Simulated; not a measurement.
System: RbTe.

Space group Pbam. Spin-orbit coupling, left out here, splits and shifts the levels of such heavy elements, by tenths of an eV up to several eV. The cell comes from a database of computed structures, not from a measurement.

```yaml
crystal:
  lattice:
    - [5.88326, 0.00000, 0.00000]
    - [0.00000, 11.19079, 0.00000]
    - [0.00000, 0.00000, 4.89739]
  atoms:
    - { symbol: Rb, position: [0.67151, 0.86596, 0.50000] }
    - { symbol: Rb, position: [0.32849, 0.13404, 0.50000] }
    - { symbol: Rb, position: [0.17151, 0.63404, 0.50000] }
    - { symbol: Rb, position: [0.82849, 0.36596, 0.50000] }
    - { symbol: Te, position: [0.14027, 0.89686, 0.00000] }
    - { symbol: Te, position: [0.85973, 0.10314, 0.00000] }
    - { symbol: Te, position: [0.64027, 0.60314, 0.00000] }
    - { symbol: Te, position: [0.35973, 0.39686, 0.00000] }
```

These are results of DFT PBE, scalar-relativistic, plane waves, PAW, not measurements.

Q: What makes up the frontier states of this crystal?

A: It is gapped, with a Kohn–Sham gap of 0.91 eV on the k-point mesh.
- The top of the valence band: Te 5p (over 95 %) by Löwdin projection on a minimal orbital set; in space Te about 90 % and Rb about 10 %.
- The bottom of the conduction band: Te 5p (90 %) by Löwdin projection on a minimal orbital set; in space Te about 90 % and Rb about 10 %.

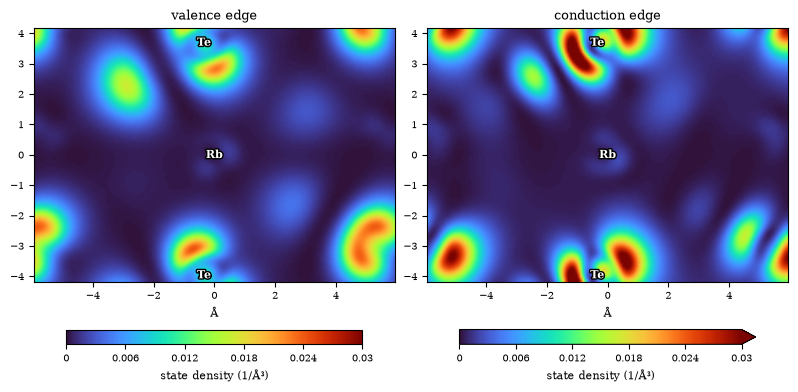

Computed densities of these states (windows −0.6 to 0.0 eV and +0.9 to +1.5 eV about the valence-band maximum) on the (101) plane of the conventional cell.

Core electrons are frozen (PAW), so the fields are smoothed inside the atomic spheres.

The run took 48 s on 2 threads of Arm Neoverse V1 (shared host), peak memory 0.91 GiB.
